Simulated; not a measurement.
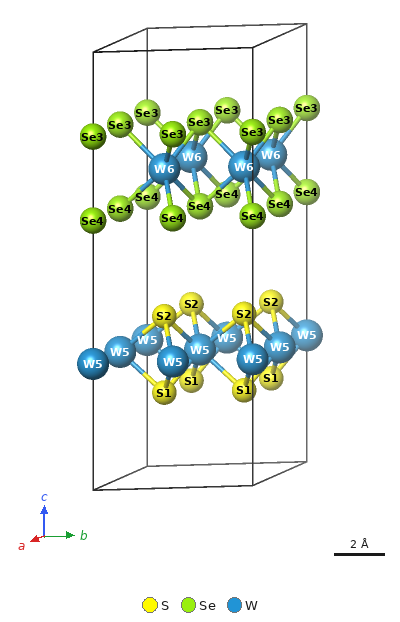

Fig. 1: The input geometry (ball-and-stick view of the 2 × 2 repeat of the cell, with the vacuum cut short, seen slightly off an axis; atoms are numbered from 1 in the order of the input). An atom can appear more than once, as a periodic image.

Density-of-states calculation, with input and output: WSeS (part 1 of 2)

System: WSeS (P3m1, 6 atoms in the cell).
Method: DFT PBE, spin-orbit coupling, plane waves, PAW.

The structure derives from a Materials Project entry. Figures and captions count atoms from 1; the log counts them from 0 in places.

### Output
```
Warning: output.stress: scf.convergence.dr2_threshold = 1e-7 eV (the SCF's general default) is looser than the 6e-10 eV advised for a printed stress (1e-10 eV for each atom of the cell: 6). What an SCF threshold leaves in a stress goes as its square root, and in the free energy as the threshold itself, and one threshold admits the most on a small cell: of the crystals measured, under no hybrid functional and no lock of the moments, on runs that ended without the residual-converged pass, on stresses that held no estimate of that error, the worst erred by over 100 MPa in a component at 1e-7 eV an atom and by under 5 at 1e-10. Set scf.convergence.dr2_threshold to 6e-10 eV or tighter. The threshold is an SCF's pass mark: one that does not reach it within its budget of iterations ends unconverged, or closes short of it on a stop that the run arms, and scf.convergence.dr2_threshold's page says what that costs each kind of run
Engine: dft, x86_64-unknown-linux-gnu
Pseudopotentials: kind: paw_fr
Pseudopotential: S, paw_fr, valence charge 6, recommended cutoff 420 eV (normal), S.paw#standard-fr
Pseudopotential: Se, paw_fr, valence charge 16, recommended cutoff 420 eV (normal), Se.paw#standard-fr
Pseudopotential: W, paw_fr, valence charge 14, recommended cutoff 420 eV (normal), W.paw#standard-fr
Functional definition: PBE
  parameter kappa = 0.804
  parameter beta = 0.06672455060314922
  exchange = pbe_x(kappa = kappa, mu = beta*pi^2/3)
  correlation = pbe_c(beta = beta)
Crystal: 6 atoms, lattice volume = 211.753 Å³
Basis set: ecut = 420 eV, 4181 PW (Γ), exchange–correlation on 48×48×320 points (8 copies of the dense FFT grid, shifted against one another)
Bands: 88, of which v1, the nominal top of the filled ones, is band 72 counted from 1 (71 counted from 0)
Symmetry: 3 space group operations + 3 with time reversal
Magnetic group: BNS 156.51 (UNI 1281), of the structure as read, at distance tolerance 6.0e-5 Å
k-points: 44 of 200 (time reversal used)
Projection manifold: j_resolved (fully-relativistic pseudo-atomic orbitals)
Non-local potential: S, projectors of the file, l = 0: 2, l = 1: 4, l = 2: 4
Non-local potential: Se, projectors of the file, l = 0: 2, l = 1: 4, l = 2: 6, l = 3: 2
Non-local potential: W, projectors of the file, l = 0: 3, l = 1: 4, l = 2: 4, l = 3: 2
PAW form: soft (Blöchl's): semilocal exchange-correlation on the pseudo side does not see the compensation charge
PAW one-centre angular grid: S, 110 points (default); XC on 64 Gauss nodes
PAW one-centre angular grid: Se, 590 points (default); XC on 96 Gauss nodes
PAW one-centre angular grid: W, 590 points (default); XC on 64 Gauss nodes
Starting moments: Σ|m| = 4 μB on 2 of 6 sites
Initial wavefunctions: pseudopotential atomic-orbital guess
Functional: x = pbe(κ = 0.804, μ = 0.2195149727645171), c = pbe(β = 0.06672455060314922)
SCF iter   1: F=—  HF=-33565.329655 eV  |F-HF|=—  |Δ(HF+E_count)|=         —  Δρ=7.28e-2  dr2=2.59e0  dr2_m=2.58e0  ethr=3.10e-3  |M|=9.51e-3 ∫|m|=8.80e-1 μB  |m|>n=6.1e-2 m-floor=6.1e-2 τ_xc=4.0e-15 mc-row=6.1e-2  β_m=0.30  ⟨swp⟩=9.1  Hψ=20406  notcnv=0  defer=5
preconditioner: auto → Resta (q_TF=auto, 2.279 Å⁻¹)  ε∞=4.1  [insulator: Δε(μ)=0.678 eV  Ē_g=8.719 eV  σ=0.050 eV  W_gap=1.00  n_scr=34 (ndim 8)  ℏωp=15.3 eV  f_vac=0.436  D(μ)=0.00/eV (n_scr^D=0)  ε∞_Penn≈4.1  vacuum switching on, ρ_ref=5.5e-3 e/Å³]
spin=Noncollinear: Resta preconditioning applied to the charge; magnetization (m_x, m_y, m_z) channels mix plain (no charge-response kernel on spin).
SCF iter   2: F=—  HF=-33565.327415 eV  |F-HF|=—  |Δ(HF+E_count)|=   2.24e-3  Δρ=5.23e-2  dr2=1.05e0  dr2_m=1.32e0  ethr=3.10e-3  |M|=6.53e-3 ∫|m|=7.19e-1 μB  |m|>n=9.1e-2 m-floor=9.2e-2 τ_xc=6.7e-4 mc-row=9.2e-2 uncertified=4  β_m=0.30  ⟨swp⟩=2.0  Hψ=4989  notcnv=0  defer=425
SCF iter   3: F=—  HF=-33565.324677 eV  |F-HF|=—  |Δ(HF+E_count)|=   2.74e-3  Δρ=3.76e-2  dr2=1.88e-1  dr2_m=6.85e-1  ethr=1.46e-3  |M|=4.65e-3 ∫|m|=5.82e-1 μB  |m|>n=1.0e-1 m-floor=1.0e-1 τ_xc=7.0e-4 mc-row=1.0e-1  β_m=0.30  ⟨swp⟩=2.7  Hψ=5591  notcnv=0  defer=432
SCF iter   4: F=—  HF=-33565.416153 eV  |F-HF|=—  |Δ(HF+E_count)|=   9.15e-2  Δρ=2.72e-2  dr2=1.99e-2  dr2_m=3.59e-1  ethr=2.61e-4  |M|=3.40e-3 ∫|m|=4.65e-1 μB  |m|>n=1.0e-1 m-floor=1.0e-1 τ_xc=5.7e-4 mc-row=1.0e-1  β_m=0.30  ⟨swp⟩=2.8  Hψ=6014  notcnv=0  defer=426
SCF iter   5: F=—  HF=-33565.480113 eV  |F-HF|=—  |Δ(HF+E_count)|=   6.40e-2  Δρ=1.98e-2  dr2=5.99e-3  dr2_m=1.90e-1  ethr=2.76e-5  |M|=2.42e-3 ∫|m|=3.71e-1 μB  |m|>n=9.4e-2 m-floor=9.4e-2 τ_xc=4.3e-4 mc-row=9.4e-2 uncertified=6  β_m=0.30  ⟨swp⟩=2.3  Hψ=5262  notcnv=0  defer=426
SCF iter   6: F=—  HF=-33565.514824 eV  |F-HF|=—  |Δ(HF+E_count)|=   3.47e-2  Δρ=1.45e-2  dr2=8.10e-4  dr2_m=1.02e-1  ethr=8.32e-6  |M|=1.72e-3 ∫|m|=2.96e-1 μB  |m|>n=7.9e-2 m-floor=7.9e-2 τ_xc=3.1e-4 mc-row=7.9e-2 uncertified=8  β_m=0.30  ⟨swp⟩=2.1  Hψ=5368  notcnv=0  defer=426
SCF iter   7: F=—  HF=-33565.534273 eV  |F-HF|=—  |Δ(HF+E_count)|=   1.94e-2  Δρ=1.06e-2  dr2=2.18e-4  dr2_m=5.48e-2  ethr=1.12e-6  |M|=1.23e-3 ∫|m|=2.37e-1 μB  |m|>n=6.9e-2 m-floor=6.9e-2 τ_xc=2.2e-4 mc-row=6.9e-2 uncertified=59  β_m=0.30  ⟨swp⟩=3.2  Hψ=7082  notcnv=0  defer=426
Mixer restart at iter 7: flushing history
spin-set hold released at iteration 7 (site moments contracting): the magnetisation degrees of freedom join the quasi-Newton model from the next iteration; the mixer history was flushed
SCF iter   8: F=—  HF=-33565.544995 eV  |F-HF|=—  |Δ(HF+E_count)|=   1.07e-2  Δρ=7.83e-3  dr2=1.30e-4  dr2_m=2.98e-2  ethr=3.03e-7  |M|=8.82e-4 ∫|m|=1.89e-1 μB  |m|>n=6.3e-2 m-floor=6.3e-2 τ_xc=1.5e-4 mc-row=6.3e-2 uncertified=36  β_m=0.65  ⟨swp⟩=2.8  Hψ=6904  notcnv=0  defer=429
SCF iter   9: F=—  HF=-33565.559543 eV  |F-HF|=—  |Δ(HF+E_count)|=   1.45e-2  Δρ=6.14e-4  dr2=1.10e-5  dr2_m=1.83e-4  ethr=1.80e-7  |M|=3.01e-5 ∫|m|=3.41e-2 μB  |m|>n=4.2e-2 m-floor=4.2e-2 τ_xc=7.1e-6 mc-row=4.2e-2 uncertified=1  β_m=0.82  ⟨swp⟩=3.9  Hψ=9368  notcnv=0  defer=427
SCF iter  10: F=—  HF=-33565.559739 eV  |F-HF|=—  |Δ(HF+E_count)|=   1.96e-4  Δρ=2.05e-4  dr2=1.79e-5  dr2_m=2.05e-5  ethr=1.53e-8  |M|=4.08e-6 ∫|m|=1.18e-2 μB  |m|>n=2.7e-2 m-floor=2.7e-2 τ_xc=7.4e-7 mc-row=2.7e-2  β_m=0.91  ⟨swp⟩=3.3  Hψ=9010  notcnv=0  defer=428
SCF iter  11: F=—  HF=-33565.559786 eV  |F-HF|=—  |Δ(HF+E_count)|=   4.76e-5  Δρ=1.16e-4  dr2=9.61e-5  dr2_m=5.37e-7  ethr=1.53e-8  |M|=2.27e-6 ∫|m|=1.97e-3 μB  |m|>n=5.0e-3 m-floor=5.0e-3 τ_xc=2.9e-8 mc-row=5.0e-3  β_m=0.91  ⟨swp⟩=3.0  Hψ=7914  notcnv=0  defer=428
SCF iter  12: F=—  HF=-33565.559774 eV  |F-HF|=—  |Δ(HF+E_count)|=   1.29e-5  Δρ=6.51e-6  dr2=5.72e-8  dr2_m=2.07e-8  ethr=1.53e-8  |M|=5.62e-7 ∫|m|=3.13e-4 μB  |m|>n=2.6e-3 m-floor=2.6e-3 τ_xc=8.0e-9 mc-row=2.6e-3  β_m=0.96  ⟨swp⟩=2.7  Hψ=6787  notcnv=0  defer=428
SCF iter  13: F=—  HF=-33565.559774 eV  |F-HF|=—  |Δ(HF+E_count)|=   6.43e-8  Δρ=4.17e-6  dr2=1.01e-7  dr2_m=9.54e-10  ethr=7.94e-11  |M|=2.42e-7 ∫|m|=5.51e-5 μB  |m|>n=2.7e-6 m-floor=2.7e-6 τ_xc=1.9e-10 mc-row=2.7e-6  β_m=0.96  ⟨swp⟩=20.0  Hψ=34757  notcnv=0
SCF iter  14: F=—  HF=-33565.559774 eV  |F-HF|=—  |Δ(HF+E_count)|=   1.64e-8  Δρ=1.12e-6  dr2=9.57e-9  dr2_m=1.48e-10  ethr=7.94e-11  |M|=9.21e-8 ∫|m|=2.14e-5 μB  |m|>n=0.0e0 m-floor=0.0e0 τ_xc=7.8e-11 mc-row=0.0e0  β_m=0.89  ⟨swp⟩=7.5  Hψ=26409  notcnv=0
SCF iter  15: F=-33565.559774 eV  HF=-33565.559774 eV  |F-HF|=1.31e-9  |Δ(HF+E_count)|=  7.86e-10  Δρ=3.03e-7  dr2=1.33e-9  dr2_m=2.79e-11  ethr=1.33e-11  |M|=1.71e-8 ∫|m|=1.20e-5 μB  |m|>n=0.0e0 m-floor=0.0e0 τ_xc=4.6e-12 mc-row=0.0e0  ⟨swp⟩=8.6  Hψ=22588  notcnv=0
WARN: the starting moments were not kept: the SCF closed with an absolute magnetisation of 1.1e-5 μB, where they sum to 4 μB in size (2 sites). That is at most 0.1 of that sum. Measured as dr2_m measures the in/out step, that magnetisation stands 7.5e-12 eV from none, at or under the dr2_threshold of 1.0e-7 eV: it is no larger than a step whose dr2_m would equal this threshold. The system may hold no moment; this SCF shows only that its start led to no more than that. To try another start: raise the starting moments (crystal.atoms[].spin, magnetization.per_species, magnetization.initial_magnetization, or on a non-collinear deck that types none of these the spinor_matrix: blocks that start its atoms; where the total moment is fixed, keep their sum and leave initial_magnetization as it is; typed ones take the place of any that the run laid by itself, positive ones on a crystal's lanthanoids without a Hubbard term where scf.initial_density.shell_occupations: [] is typed) or, if the notice of its spin-set hold's release reads "site moments contracting" or "site moments show no strong build", lengthen the hold (scf.mixing.spin_hold: { on: { confirm: 4 } }). Each may lead to a state that holds a moment. A second SCF, from the converged charge density, with the starting moments and any scf.initial_density.shell_occupations laid on it anew, would have followed, and was not run: the deck does not ask for one (magnetization.retry_lost_moments is false, the default). To let it run, set magnetization.retry_lost_moments: true and run the deck again, where that key's refused combinations let it; where memory then withholds it, that run's warning says so.
SCF 1 converged in 15 iterations: F = -33565.559774 eV  dr2 = 1.33e-9
  greatest PAW one-centre occupation: 1.000 electrons in one spin orbital (limit 2), on the W atom at site 4 (counted from 0), in its partial waves of l = 0
```

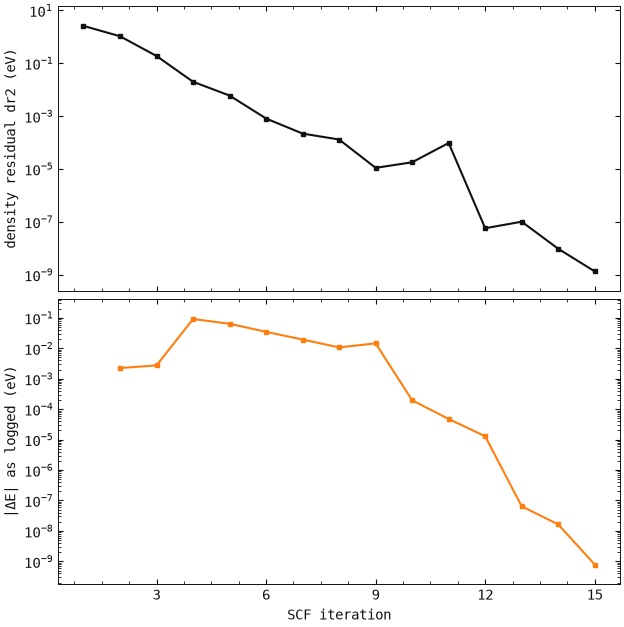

Fig. 2: Convergence of the self-consistent field: density residual dr2 and size of the energy change against the SCF iteration. The residual comes down, with one marked jump up, by a factor of about 5, at step 11.

```
WARN: The output density's exchange-correlation potential varies sharply where the density is thin. Do not read a vacuum level from v_tot or v_xc, or from such a field of the output density. On a cell that repeats whose density bears no net charge and no dipole along the vacuum's axis use v_es (v_loc + v_h of the components); under efield.dipole_correction with no amplitude use v_es + v_field, which holds any external_charges[].barrier, or the levels of the report's work_function block, which leave it out; under a non-zero efield.amplitude the vacuum is tilted and has no level; on a cell that repeats and bears such a dipole with no correction it is tilted too, and efield.dipole_correction with no amplitude gives each side of its ramp a level where efield: is served; in a cell that repeats whose density bears a net charge (total_charge, or a fill off its count) it is curved and has none; of a slab under crystal.periodic whose density bears no net charge use v_es, which has a level on each side, short of where the two are joined; of another it falls or rises all the way out and has none; of a slab beside external_charges read slab_vacuum_level instead, which it has where they leave it neutral. The grid or the basis barely resolves most such structure, and the values can differ between equally converged runs; as a rule a tighter scf.convergence.dr2_threshold does not remove it. Where the density itself ripples (under the LDA too) a higher basis.ecutwfc lessens it. The files hold the spikes' plane waves up to the density's cutoff. Files: v_tot_of_output_density and the like, and their columns of v_z.tsv (output.write_potential); v_xc_of_output_density and the like, and their columns of v_comp_z.tsv (output.write_potential_components). Measured: with its Gaussian average of σ = 0.25 Å subtracted twice, the exchange-correlation potential is over 0.1 eV at 344 of the grid points where the equally averaged density (valence and model cores) is under 1e-3 e/Å³, and 0.314 eV at the most among them, at an averaged density of 1.0e-7 e/Å³. See output.write_potential in the manual, Limitations
SCF converged after 15 iterations
Magnetization: |M| = 0.0000 μB,  M = (+0.0000, -0.0000, -0.0000) μB
Absolute magnetization: 0.0000 μB (∫|m|, with the PAW one-centre terms)
  site 0: m = (+0.0000, +0.0000, +0.0000) μB, |m| = 0.0000 μB  (R = 1.00 Å)
  site 1: m = (-0.0000, -0.0000, +0.0000) μB, |m| = 0.0000 μB  (R = 1.00 Å)
  site 2: m = (-0.0000, -0.0000, +0.0000) μB, |m| = 0.0000 μB  (R = 1.05 Å)
  site 3: m = (+0.0000, +0.0000, +0.0000) μB, |m| = 0.0000 μB  (R = 1.05 Å)
  site 4: m = (+0.0000, -0.0000, -0.0000) μB, |m| = 0.0000 μB  (R = 1.00 Å)
  site 5: m = (+0.0000, -0.0000, -0.0000) μB, |m| = 0.0000 μB  (R = 1.05 Å)
Free energy (F): -33565.559774 eV
Harris-Foulkes:  -33565.559774 eV  (|F-HF|=1.31e-9)
Internal energy: -33565.559774 eV  (E = F + TS)
E sigma→0 (E₀):  -33565.559774 eV
Fermi energy:    4.813147 eV
--- Per-component energies (eV) ---
  E_band       = -1611.603871
  E_kinetic    = 1352.661087
  E_local      = -46894.044634  (includes V_loc(G=0)·N_el)
  E_nonlocal   = -1141.953325
  E_hartree    = 22871.100106
  E_xc         = -936.817552
  E_vxc        = -849.863670  (∫ρ·V_xc dr)
  E_paw        = -22190.637005  (= ΣΔE_a)
  E_vpaw       = 179.398514  (= ΣTr[D̂ρ^β])
  E_aug_tail   = -0.001342  (compensation charges beyond the density's cutoff)
  E_ewald      = 13374.132892
  E_smearing   = -0.000000  (= −TS)
  E_closure    = -0.000000  (closes the sum)
  Σ components = -33565.559774   (vs F -33565.559774, Δ=0.00e0)
--- Forces (eV/Å), atoms counted from 1 ---
  atom   1  S      0.00000000    -0.00000000     0.00206202
  atom   2  S      0.00000000    -0.00000000    -0.00217888
  atom   3  Se    -0.00000000     0.00000000     0.00787910
  atom   4  Se    -0.00000000     0.00000000    -0.00765059
  atom   5  W     -0.00000000     0.00000000    -0.00012963
  atom   6  W      0.00000000    -0.00000000     0.00002253
  max |Σ_I F_I| component: 4.56e-6 eV/Å
```

Run time: the PBE single point with spin-orbit coupling behind this (6 atoms in its input) took 2.1 min of wall time on 4 threads of Intel Xeon Platinum 8259CL (Skylake/Cascade Lake), with a peak memory of 2.5 GiB. Launch command: `dft run input.yaml --threads 4 --pin off --max-ram 7168MiB --backend cpu --events-out ev --progress --plain --runs-dir out`. The host was shared, and the program was a development build.
